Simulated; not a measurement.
# TbCd2: what the fields show

```
Tb Cd
1.0
     4.80487    0.00000    0.00000
    -2.40243    4.16114    0.00000
     0.00000    0.00000    3.37957
Tb Cd
1 2
Direct
  0.00000 0.00000 0.00000
  0.66667 0.33333 0.50000
  0.33333 0.66667 0.50000
```

Space group P6/mmm; computed pressure about 8 GPa in this cell; the SCF solution may not be the lowest one; no Hubbard U on the f states and no spin–orbit coupling; the program warned that a lower state may break the symmetry and an open shell was started evenly filled; spin-polarised.

Computed with Kohn-Sham DFT of a periodic cell, PBE, built-in PAW.

Core electrons are frozen (PAW), and the valence fields are smoothed inside the atomic spheres.

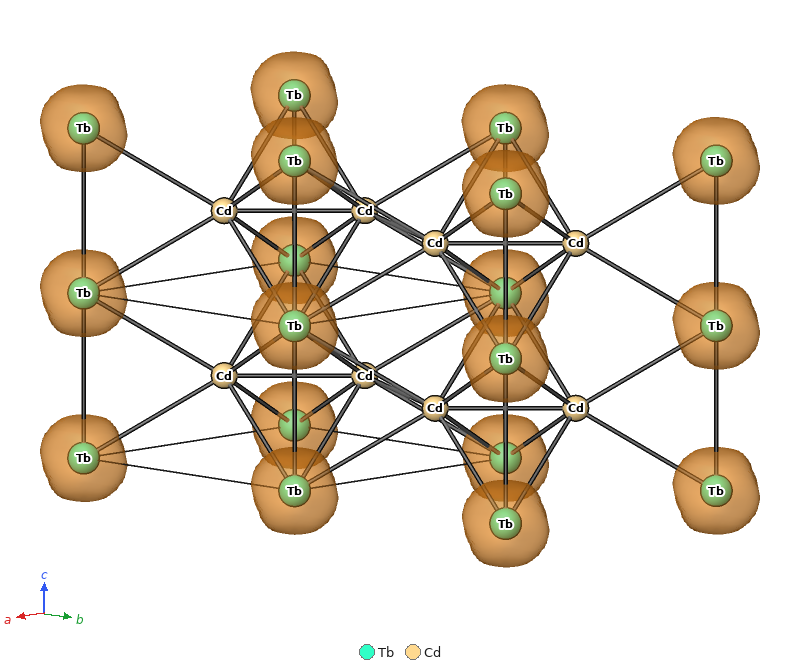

Figure 1. Isosurfaces of the magnetisation density (up minus down) at +0.2 (orange) and −0.2 e/Å³ (purple), seen at an oblique angle. Sticks mark near contacts.

Question: Where is the spin, and how is it ordered?

Answer: The spin density sits on Tb: +5.9 μB in one cell of 3 atoms: parallel moments, as they must be, since the calculation's own cell holds one magnetic site. The cell of the calculation (3 atoms) carries 6.2 μB of net spin moment. Only one sign reaches the isovalue.

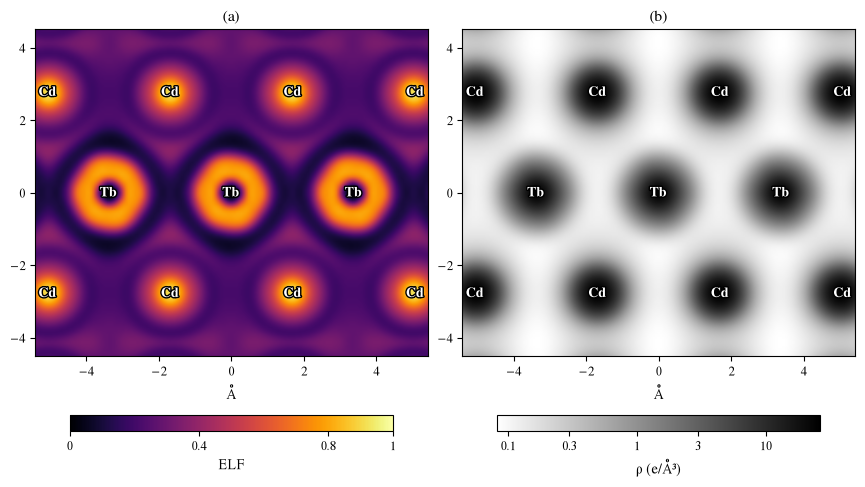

Figure 2. (a) electron localisation function; (b) valence pseudo-density on the (110) plane of the conventional cell.

Question: Interpret the plot.

Answer: The plane passes through Tb and Cd nuclei.
Tb–Cd (3.25 Å): the density is about 0.14 e/Å³ at the midpoint; the ELF is about 0.20 at the midpoint: no localised pair shows between them.
Tb–Tb (3.38 Å): ρ is about 0.11 e/Å³ halfway; the ELF is about 0.10 at the midpoint: no localised pair shows between them.
Between the atoms the lowest density in this plane is 0.08 e/Å³.
The features right at Tb and Cd lie inside the PAW spheres, where the map follows smoothed inner orbitals and isn't to be read closely.

Time and hardware: the PBE single point behind this (3 atoms in its input) needed 42 s on 2 threads of Arm Neoverse V1, with a peak memory of 0.5 GiB. Command: `dft run input.yaml --threads 2 --pin off --max-ram 5120MiB --backend cpu --events-out ev --progress --plain --runs-dir out`. The host was shared with other jobs. The program was a development build.
